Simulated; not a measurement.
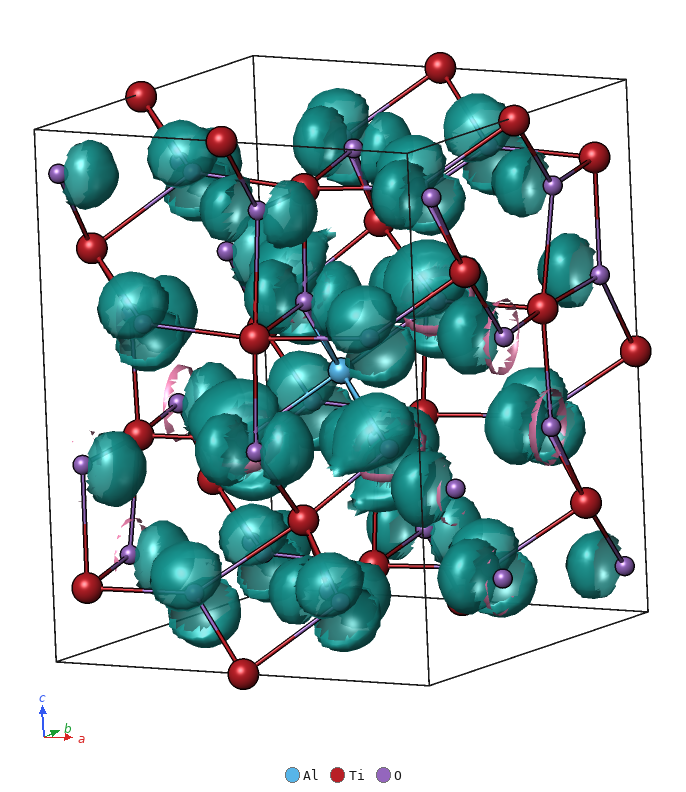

*Al on a titanium site in TiO2 (48-site supercell, charge −1 at the neutral defect's positions). Change of density from the neutral defect, for each electron added, positive where density is gained: teal surfaces at +0.004 and pink ones at −0.004 1/Å³, in the supercell (defect at the centre) seen slightly off an axis (the regions close to the nuclei are left out). Cores are masked to 0.8 Å (Al), 1.0 Å (Ti) and 0.6 Å (O).*

Host space group Imma; k mesh 2×2×2, Gaussian smearing of 0.05 eV; spin-polarised; the charge is compensated by a uniform background, with no correction for the cell's size. The host cell comes from a database of computed structures, not from a measurement. Periodic copies of the defect are only 6.6 Å apart, so its states may overlap. The defect started at one place with small seeded moments; other sites and spin states weren't tried.

The calculation used DFT PBE, scalar-relativistic, plane waves, PAW.

In a PAW calculation such maps are meaningful between the atoms, not at the nuclei.

Where does the charge come from or go?

The map is the change of the whole density, so it holds the host's screening as well as the carrier: under 10 % of it stands above the even share that like atoms far from the site hold, and about 20 % lies on the seven atoms within 2.0 Å of the site, out of 48.
- Shares are sums over atomic cells sized by the Bader volumes.
- Neither charge state keeps a moment in this calculation; in the one with an odd electron count both spins share partly filled bands, which isn't shown to be the ground state.
- The neutral cell has no gap at its Fermi level: its highest electrons sit in a partly filled band, so moments needn't be whole; PBE's narrow gaps, its spreading of carriers and the small cell can add to this.

Run times: 3.9 min (charged defect), 17 s (perfect supercell) and 4.1 min (neutral defect), on 4 threads of Arm Neoverse V1, on a shared host.
